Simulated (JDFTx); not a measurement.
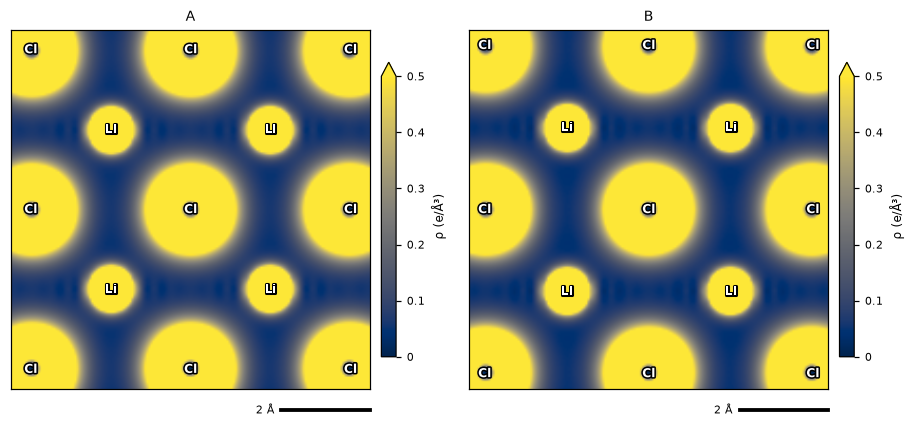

LiCl. The valence charge density (pseudo) of two cells that differ in size, on the (011) plane of each (indices in the axes of the calculation cell), at one length scale and on one colour scale: B has 17.9 Å³ an atom and A 16.5.

Theory: Kohn-Sham DFT of a periodic cell, LDA, PseudoDojo-SR-LDA-0.4.1-standard (JDFTx 1.7.0 (patched build)).

The density is the valence pseudo-density of a pseudopotential calculation; it isn't the true density close to the nuclei.

The larger cell:

```cif
data_structure
_symmetry_space_group_name_H-M 'P 1'
_symmetry_Int_Tables_number 1
_cell_length_a 3.6983
_cell_length_b 3.6983
_cell_length_c 3.6983
_cell_angle_alpha 60.000
_cell_angle_beta 60.000
_cell_angle_gamma 60.000
_cell_volume 35.77
loop_
_atom_site_label
_atom_site_type_symbol
_atom_site_fract_x
_atom_site_fract_y
_atom_site_fract_z
_atom_site_occupancy
Cl1 Cl 0.50000 0.50000 0.50000 1
Li1 Li 0.00000 0.00000 0.00000 1
```

The smaller cell: a = 3.603 Å, b = 3.603 Å, c = 3.603 Å, α = 60.00°, β = 60.00°, γ = 60.00°.

What does the compression do to the bonding and the properties?

From the larger cell to the smaller, Li–Cl goes from 2.62 to 2.55 Å, and the density at its midpoint from 0.2 to 0.22 e/Å³; the pressure goes from −4.6 to −2.7 GPa; the Kohn–Sham gap goes from 5.7 eV to 6.1 eV.

Cost: of two timed runs behind this (LDA equation of state; inputs of 2 atoms), the shorter took 37 s of wall time and the longer 39 s, on one thread of Arm Neoverse V2. Launch command: `jdftx -c 1 -i LiCl.in -o LiCl.out`. The hosts were shared with other jobs, which can slow a run.
